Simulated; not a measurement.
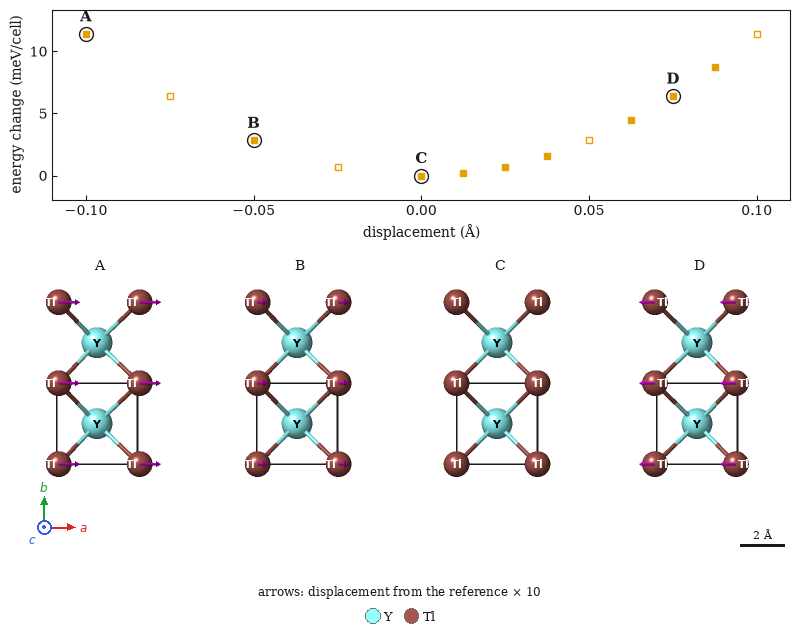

A scan of solid YTl (Pm-3m): the whole Tl sublattice is shifted rigidly, towards the nearest copy of atom 2 (Tl) at 3.751 Å, all else fixed. The lettered frames are marked on the plot. Hollow markers are points alike by symmetry, not computed again. A ball-and-stick model of the cell of the calculation, repeated 1 × 2 × 2 with one cell outlined, seen along the c axis. Purple arrows: displacements from the reference.

All numbers below come from DFT PBEsol, scalar-relativistic, plane waves, PAW. Set-up: plane-wave cutoff 420 eV; k-point mesh 12 × 12 × 12; occupations gaussian; smearing width 0.15 eV; no spin polarisation. Energies (free energies at the smearing named) are counted from the cell as listed in its source, which wasn't relaxed.

**What does the scan show?**

Of the computed points the lowest is at the displacement 0.00 Å, 0.0 meV/cell. At the ends of the scan the energy is 11.4 meV/cell (−0.10 Å) and 11.4 meV/cell (0.10 Å). A fit over the points gives a curvature at zero of about 2.3 eV/Å² per cell. The well is symmetric. At the highest point the shortest interatomic distance is 3.19 Å, against 3.25 Å in the reference. The distortion takes the space group from Pm-3m to P4mm.

The computed points:

```csv
displacement (Å),energy change (meV/cell)
−0.1000,11.4
−0.0750,6.4
−0.0500,2.8
−0.0250,0.7
0.0000,0.0
0.0125,0.2
0.0250,0.7
0.0375,1.6
0.0500,2.8
0.0625,4.4
0.0750,6.4
0.0875,8.7
0.1000,11.4
```

Points that are alike by symmetry were computed once.

Time and hardware: 9 of the runs behind this (PBEsol single point; inputs of 2 atoms) took 4.1 to 17 s of wall time each (median 12 s), on one thread of Arm Neoverse V1 or Arm Neoverse V2. Launch command: `dft run input.yaml --threads 1 --pin off --max-ram 2560MiB --backend cpu --events-out ev --progress --plain --runs-dir out`. The hosts were shared, so the times are rough. The program was a development build.
